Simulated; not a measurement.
**Single-point calculation of WB₂**

System: WB₂ (slab, 12 atoms in the cell).
Method: DFT PBE, scalar-relativistic, plane waves, PAW, no spin polarisation.

The structure derives from an entry of the Crystallography Open Database. It belongs to a series of runs on one base structure; here: smearing: ['gaussian', 0.01]. Figures and captions count atoms from 1; the log counts them from 0 in places.

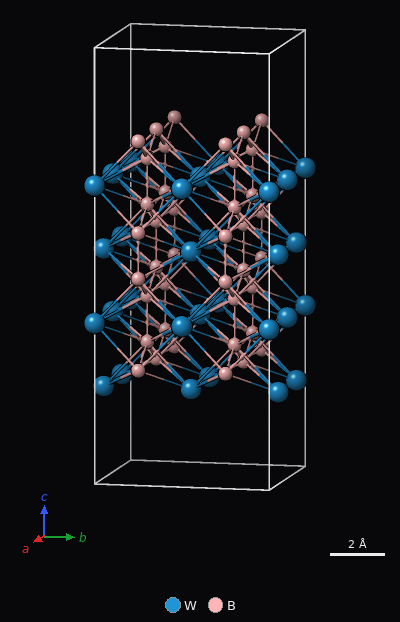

*The structure as given in the input (ball-and-stick view of the 2 × 2 repeat of the cell, with the vacuum cut short, seen slightly off an axis).*

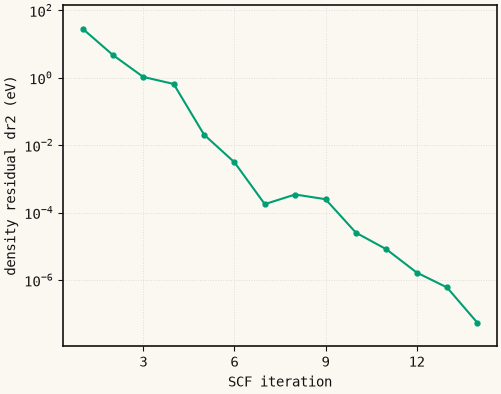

*Convergence of the self-consistent field: density residual dr2 against the SCF iteration.*

The residual falls almost steadily, with no more than small rises.

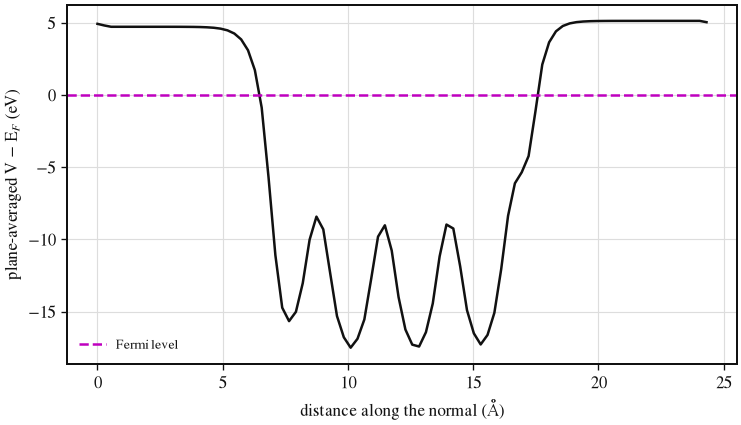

*Plane average of the electrostatic potential energy of an electron across the cell, from the Fermi level.*

The vacuum level lies 5.13 eV above the Fermi level on the upper side and 4.73 eV on the lower.

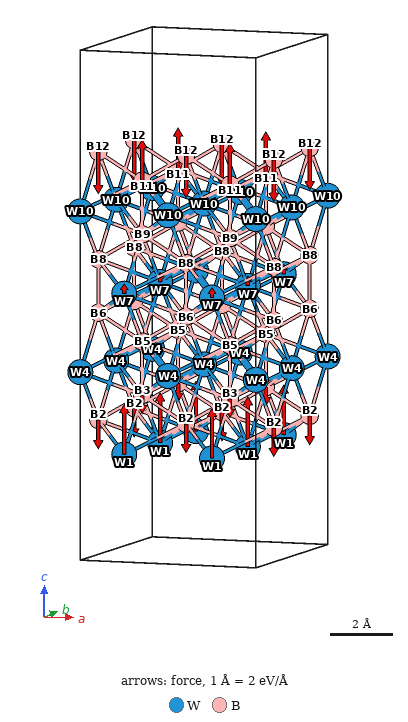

*Forces on the atoms as red arrows (ball-and-stick view of the 2 × 2 repeat of the cell, with the vacuum cut short, seen slightly off an axis; atoms are numbered from 1 in the order of the input); the smallest are left out.*

The largest act on W1 (3.30 eV/Å); B12 (2.77 eV/Å); B11 (2.72 eV/Å); B2 (1.93 eV/Å), among others. The geometry is not a stationary point of this energy.

The input that produced these results follows, with the program's output.

### The input
```yaml
crystal:
  lattice:
    - [3.0198130342, 0.0, 0.0]
    - [0.0, 3.3659609279, 0.0]
    - [0.0, 0.0, 24.589194275]
  atoms:
    - { symbol: W, position: [0.5, 0.0, 0.3050120275] }
    - { symbol: B, position: [0.0, 0.5, 0.3404643861] }
    - { symbol: B, position: [0.5, 0.5, 0.3759167448] }
    - { symbol: W, position: [0.0, 0.0, 0.4113691034] }
    - { symbol: B, position: [0.5, 0.5, 0.446821462] }
    - { symbol: B, position: [0.0, 0.5, 0.4822738207] }
    - { symbol: W, position: [0.5, 0.0, 0.5177261793] }
    - { symbol: B, position: [0.0, 0.5, 0.553178538] }
    - { symbol: B, position: [0.5, 0.5, 0.5886308966] }
    - { symbol: W, position: [0.0, 0.0, 0.6240832552] }
    - { symbol: B, position: [0.5, 0.5, 0.6595356139] }
    - { symbol: B, position: [0.0, 0.5, 0.6949879725] }
basis:
  ecutwfc: 420
kpoints:
  mp_grid: { grid: [11, 10, 1] }
hamiltonian:
  xc: pbe
scf:
  occupations: { method: gaussian, width: 0.01 }
  max_iter: 67
output:
  forces: true
  stress: true
  eigenvalues: true
efield:
  axis: 3
  dipole_correction: true
  ramp_width: 0.04
```

Run as:
```bash
dft run input.yaml --threads 2 --pin off --max-ram 5632MiB --backend cpu --events-out ev --progress --plain --runs-dir out
```

### Output
```
Engine: dft, aarch64-unknown-linux-gnu
Pseudopotentials: kind: paw
Pseudopotential: W, paw, valence charge 14, recommended cutoff 420 eV (normal), W.paw
Pseudopotential: B, paw, valence charge 3, recommended cutoff 420 eV (normal), B.paw
Functional definition: PBE
  parameter kappa = 0.804
  parameter beta = 0.06672455060314922
  exchange = pbe_x(kappa = kappa, mu = beta*pi^2/3)
  correlation = pbe_c(beta = beta)
Crystal: 12 atoms, lattice volume = 249.939 Å³
Basis set: ecut = 420 eV, 4883 PW (Γ), exchange–correlation on 48×48×360 points (8 copies of the dense FFT grid, shifted against one another)
Bands: 52, of which v1, the nominal top of the filled ones, is band 40 counted from 1 (39 counted from 0)
Symmetry: 4 space group operations
Space group: Pmm2 (ITA 25), of the structure as read, at distance tolerance 6.3e-5 Å
k-points: 36 of 110
Non-local potential: W, projectors of the file, l = 0: 3, l = 1: 2, l = 2: 2, l = 3: 1
Non-local potential: B, projectors of the file, l = 0: 2, l = 1: 2, l = 2: 1
PAW form: soft (Blöchl's): semilocal exchange-correlation on the pseudo side does not see the compensation charge
PAW one-centre angular grid: W, 590 points (default); XC on 64 Gauss nodes
PAW one-centre angular grid: B, 110 points (default); XC on 64 Gauss nodes
Initial density: superposition of atomic densities (neutral atoms: chi_scale 0, normalization atom), corrected by the library's trained network
Initial wavefunctions: pseudopotential atomic-orbital guess
Functional: x = pbe(κ = 0.804, μ = 0.2195149727645171), c = pbe(β = 0.06672455060314922)
SCF iter   1: F=—  HF=-42783.958674 eV  |F-HF|=—  |Δ(HF+E_count)|=         —  Δρ=1.70e-2  dr2=2.85e1  ethr=1.77e-3  p=-0.026 e·Å  D=-1.88e-2 V/Å  ΔV_dip=0.46 eV  dr2_dipole=1.67e1  V_vac-E_F(+/−)=5.25/4.79 eV  ⟨swp⟩=9.2  Hψ=9414  notcnv=0  defer=35
efield: sawtooth ramp at fractional position 0.9800 (placed from the atoms, in the widest stretch of the axis that holds none; the zero of the levels goes with the place), width 0.0400; the density the first Hamiltonian is built on has a dipole p = -0.026 e·Å; the dipole correction subtracts the counter field D = -1.88e-2 V/Å, which shifts the + side's vacuum level by +0.46 eV against the − side's; the planar-averaged density in the ramp window peaks in size at 5.0e-5 e/Å³
preconditioner: auto → LDOS  [metal: Δε(μ)=0.004 eV  Ē_g=7.674 eV  σ=0.010 eV  W_gap=0.22  n_scr=48 (ndim 8)  ℏωp=16.3 eV  f_vac=0.479  D(μ)=12.70/eV (n_scr^D=130)  β→1.0]
SCF iter   2: F=—  HF=-42783.638744 eV  |F-HF|=—  |Δ(HF+E_count)|=   3.20e-1  Δρ=9.62e-3  dr2=4.70e0  ethr=1.77e-3  p=-0.037 e·Å  D=-2.69e-2 V/Å  ΔV_dip=0.66 eV  dr2_dipole=2.68e0  V_vac-E_F(+/−)=5.33/4.67 eV  ⟨swp⟩=2.0  Hψ=2378  notcnv=0  defer=165
SCF iter   3: F=—  HF=-42783.596243 eV  |F-HF|=—  |Δ(HF+E_count)|=   4.25e-2  Δρ=5.88e-3  dr2=1.05e0  ethr=1.77e-3  p=-0.024 e·Å  D=-1.75e-2 V/Å  ΔV_dip=0.43 eV  dr2_dipole=6.53e-1  V_vac-E_F(+/−)=5.14/4.71 eV  ⟨swp⟩=2.0  Hψ=1902  notcnv=0  defer=165
SCF iter   4: F=—  HF=-42783.590646 eV  |F-HF|=—  |Δ(HF+E_count)|=   5.60e-3  Δρ=3.35e-3  dr2=6.51e-1  ethr=1.32e-3  p=-0.026 e·Å  D=-1.91e-2 V/Å  ΔV_dip=0.47 eV  dr2_dipole=2.84e-1  V_vac-E_F(+/−)=5.15/4.68 eV  ⟨swp⟩=1.4  Hψ=2101  notcnv=0  defer=166
SCF iter   5: F=—  HF=-42783.578501 eV  |F-HF|=—  |Δ(HF+E_count)|=   1.21e-2  Δρ=8.69e-4  dr2=2.04e-2  ethr=8.13e-4  p=-0.025 e·Å  D=-1.83e-2 V/Å  ΔV_dip=0.45 eV  dr2_dipole=3.95e-3  V_vac-E_F(+/−)=5.15/4.70 eV  ⟨swp⟩=1.4  Hψ=1869  notcnv=0  defer=169
SCF iter   6: F=—  HF=-42783.577109 eV  |F-HF|=—  |Δ(HF+E_count)|=   1.39e-3  Δρ=3.26e-4  dr2=3.10e-3  ethr=2.55e-5  p=-0.024 e·Å  D=-1.76e-2 V/Å  ΔV_dip=0.43 eV  dr2_dipole=2.27e-3  V_vac-E_F(+/−)=5.15/4.72 eV  ⟨swp⟩=2.8  Hψ=2655  notcnv=0  defer=179
SCF iter   7: F=—  HF=-42783.577128 eV  |F-HF|=—  |Δ(HF+E_count)|=   1.87e-5  Δρ=1.53e-4  dr2=1.77e-4  ethr=3.88e-6  p=-0.024 e·Å  D=-1.73e-2 V/Å  ΔV_dip=0.43 eV  dr2_dipole=1.68e-5  V_vac-E_F(+/−)=5.15/4.72 eV  ⟨swp⟩=1.6  Hψ=1817  notcnv=0  defer=179
SCF iter   8: F=—  HF=-42783.577139 eV  |F-HF|=—  |Δ(HF+E_count)|=   1.07e-5  Δρ=1.23e-4  dr2=3.42e-4  ethr=2.21e-7  p=-0.024 e·Å  D=-1.71e-2 V/Å  ΔV_dip=0.42 eV  dr2_dipole=2.12e-4  V_vac-E_F(+/−)=5.14/4.72 eV  ⟨swp⟩=2.5  Hψ=2909  notcnv=0  defer=179
SCF iter   9: F=—  HF=-42783.577139 eV  |F-HF|=—  |Δ(HF+E_count)|=   5.35e-7  Δρ=8.37e-5  dr2=2.48e-4  ethr=2.21e-7  p=-0.023 e·Å  D=-1.69e-2 V/Å  ΔV_dip=0.42 eV  dr2_dipole=1.91e-4  V_vac-E_F(+/−)=5.14/4.72 eV  ⟨swp⟩=1.6  Hψ=1769  notcnv=0  defer=179
SCF iter  10: F=—  HF=-42783.577139 eV  |F-HF|=—  |Δ(HF+E_count)|=   4.26e-7  Δρ=3.45e-5  dr2=2.52e-5  ethr=2.21e-7  p=-0.023 e·Å  D=-1.68e-2 V/Å  ΔV_dip=0.41 eV  dr2_dipole=6.38e-6  V_vac-E_F(+/−)=5.14/4.72 eV  ⟨swp⟩=1.2  Hψ=1740  notcnv=0  defer=179
SCF iter  11: F=—  HF=-42783.577214 eV  |F-HF|=—  |Δ(HF+E_count)|=   7.52e-5  Δρ=1.65e-5  dr2=8.15e-6  ethr=3.15e-8  p=-0.023 e·Å  D=-1.68e-2 V/Å  ΔV_dip=0.41 eV  dr2_dipole=2.95e-6  V_vac-E_F(+/−)=5.14/4.72 eV  ⟨swp⟩=1.6  Hψ=2226  notcnv=0  defer=179
SCF iter  12: F=—  HF=-42783.577214 eV  |F-HF|=—  |Δ(HF+E_count)|=   2.14e-7  Δρ=9.59e-6  dr2=1.66e-6  ethr=1.02e-8  p=-0.023 e·Å  D=-1.68e-2 V/Å  ΔV_dip=0.41 eV  dr2_dipole=1.05e-6  V_vac-E_F(+/−)=5.14/4.72 eV  ⟨swp⟩=1.5  Hψ=1875  notcnv=0  defer=179
SCF iter  13: F=—  HF=-42783.577215 eV  |F-HF|=—  |Δ(HF+E_count)|=   1.29e-7  Δρ=4.35e-6  dr2=5.98e-7  ethr=2.07e-9  p=-0.023 e·Å  D=-1.68e-2 V/Å  ΔV_dip=0.41 eV  dr2_dipole=3.57e-7  V_vac-E_F(+/−)=5.14/4.72 eV  ⟨swp⟩=1.9  Hψ=2058  notcnv=0  defer=179
SCF iter  14: F=-42783.577215 eV  HF=-42783.577215 eV  |F-HF|=6.23e-8  |Δ(HF+E_count)|=   3.49e-8  Δρ=1.87e-6  dr2=5.35e-8  ethr=1.25e-10  p=-0.023 e·Å  D=-1.68e-2 V/Å  ΔV_dip=0.41 eV  dr2_dipole=2.15e-8  V_vac-E_F(+/−)=5.14/4.72 eV  ⟨swp⟩=17.6  Hψ=10078  notcnv=0
SCF 1 converged in 14 iterations: F = -42783.577215 eV  dr2 = 5.35e-8
  greatest PAW one-centre occupation: 1.000 electrons in one spin orbital (limit 2), on the W atom at site 0 (counted from 0), in its partial waves of l = 0
SCF converged after 14 iterations
Free energy (F): -42783.577215 eV
Harris-Foulkes:  -42783.577215 eV  (|F-HF|=6.23e-8)
Internal energy: -42783.576751 eV  (E = F + TS)
E sigma→0 (E₀):  -42783.576983 eV
Entropy (-TS):   -0.000463 eV (-0.039 meV/atom)
Fermi energy:    5.787549 eV
Dipole field:    D = -0.016606 V/Å  (p = -0.022936 e·Å, saw-weighted, corrected)
Work function:   Φ+ = 5.1341 eV   Φ− = 4.7258 eV
Levels:          The Fermi level and band energies are counted from a zero that moves with the ramp; work functions are not
--- Per-component energies (eV) ---
  E_band       = -1353.560331
  E_kinetic    = 2194.470776
  E_local      = -79862.257186  (includes V_loc(G=0)·N_el)
  E_nonlocal   = 92.349742
  E_hartree    = 39002.360808
  E_xc         = -1323.843474
  E_vxc        = -1259.111677  (∫ρ·V_xc dr)
  E_paw        = -34879.483238  (= ΣΔE_a)
  E_vpaw       = -523.063573  (= ΣTr[D̂ρ^β])
  E_aug_tail   = -0.000209  (compensation charges beyond the density's cutoff)
  E_efield     = 0.000190  (sawtooth field / dipole correction)
  E_vefield    = -0.636556  (∫n·V_field dr)
  E_ewald      = 31992.825839
  E_smearing   = -0.000463  (= −TS)
  E_closure    = -0.000000  (closes the sum)
  Σ components = -42783.577215   (vs F -42783.577215, Δ=0.00e0)
--- Forces (eV/Å), atoms counted from 1 ---
  atom   1  W     -0.00000000     0.00000000     3.30231549
  atom   2  B      0.00000000     0.00000000    -1.92712433
  atom   3  B      0.00000000     0.00000000    -1.25831058
  atom   4  W      0.00000000    -0.00000000    -0.40709621
  atom   5  B      0.00000000     0.00000000    -0.21451561
  atom   6  B      0.00000000     0.00000000    -0.04423702
  atom   7  W     -0.00000000     0.00000000     0.67374986
  atom   8  B     -0.00000000    -0.00000000     0.10555788
  atom   9  B      0.00000000    -0.00000000    -0.33822973
  atom  10  W     -0.00000000     0.00000000     0.15360936
  atom  11  B     -0.00000000    -0.00000000     2.72045948
  atom  12  B      0.00000000    -0.00000000    -2.76629686
  max |Σ_I F_I| component: 1.18e-4 eV/Å
--- Stress (GPa, compression-positive) ---
       -4.427210      -0.000000       0.000000
       -0.000000      -7.513339      -0.000000
        0.000000      -0.000000      -3.638056
  P = ⅓ Tr σ = -5.1929 GPa (-51.929 kbar)
--- Band table (eV; the first three rows and the last of 36) ---
  k-point 0: bands = ["-69.2775", "-69.2551", "-69.0000", "-68.6115", "-33.7418", "-33.6329", "-33.5879", "-33.4852", "-33.4031", "-33.3817", "-33.3353", "-33.1295", "-33.0719", "-32.9162", "-32.8193", "-32.5247", "-9.6368", "-8.5175", "-7.0893", "-5.1663", "-3.4948", "-1.7864", "-0.3639", "-0.0973", "0.3829", "0.4464", "0.5910", "0.9976", "1.1202", "1.1477", "1.1681", "1.5675", "1.6137", "2.4149", "3.1214", "3.4035", "4.9743", "5.3455", "5.3770", "5.8002", "6.2086", "6.6324", "6.6975", "7.1343", "7.2215", "7.2795", "7.2986", "7.3969", "7.5216", "7.8530", "8.1415", "8.3181"]
  k-point 1: bands = ["-69.2771", "-69.2548", "-68.9996", "-68.6112", "-33.7398", "-33.6483", "-33.6024", "-33.4836", "-33.4017", "-33.3962", "-33.3340", "-33.1280", "-33.0706", "-32.9151", "-32.8313", "-32.5237", "-9.4854", "-8.3845", "-6.9758", "-5.1612", "-3.5118", "-1.7982", "-0.4340", "-0.2770", "-0.2007", "0.2825", "0.6972", "0.8273", "1.1268", "1.2429", "1.5480", "1.5863", "1.6881", "2.6072", "3.0848", "3.2494", "5.0690", "5.4013", "5.5306", "5.6221", "6.0349", "6.1776", "6.2906", "6.6177", "6.8309", "7.5166", "7.5335", "7.8071", "7.8944", "7.9510", "8.2613", "8.2817"]
  k-point 2: bands = ["-69.2760", "-69.2537", "-68.9986", "-68.6103", "-33.7347", "-33.6882", "-33.6403", "-33.4795", "-33.4340", "-33.3978", "-33.3307", "-33.1242", "-33.0672", "-32.9123", "-32.8623", "-32.5212", "-9.0521", "-8.0140", "-6.6873", "-5.1698", "-3.4680", "-1.8178", "-1.4906", "-0.9358", "-0.0964", "0.3108", "0.4234", "0.6355", "1.0053", "1.3397", "1.5677", "1.9779", "2.0289", "2.9980", "3.0145", "3.2526", "5.0203", "5.1254", "5.2726", "5.3211", "5.6509", "5.7804", "6.0875", "6.3281", "6.8276", "7.1115", "7.6598", "8.0471", "8.0527", "8.2706", "8.3887", "8.7702"]
  k-point 35: bands = ["-69.2522", "-69.2378", "-68.9795", "-68.5922", "-33.7735", "-33.7570", "-33.7151", "-33.7058", "-33.5437", "-33.4985", "-33.4838", "-33.3608", "-33.1074", "-32.9039", "-32.8880", "-32.8402", "-6.3838", "-6.1125", "-5.6096", "-4.0192", "-3.4839", "-2.9677", "-2.4880", "-1.9802", "-1.1453", "-1.0901", "-0.8645", "-0.7490", "-0.1482", "0.3181", "0.9452", "1.1586", "1.3053", "1.4215", "2.3339", "4.4309", "6.0561", "6.3225", "6.4586", "6.4890", "6.6939", "6.9251", "7.2764", "8.0800", "8.2426", "8.8122", "8.9462", "9.4251", "9.5032", "9.7031", "10.0014", "10.2058"]
```

### Results in brief

```csv
quantity,value
outcome,converged
electrons treated,80
free energy,−42783.5772 eV
"work function, top face",5.13 eV
"work function, bottom face",4.73 eV
Fermi energy,5.788 eV
gap on the k-point mesh,none (metallic)
work function (upper face),5.13 eV
largest force (length of the vector),3.302 eV/Å
hardware,"2 threads of Arm Neoverse V1, 24 GiB of memory available, shared host"
wall time,30 s (CPU time 60 s)
peak memory,0.66 GiB
```

Spin–orbit coupling is left out, which matters for W.
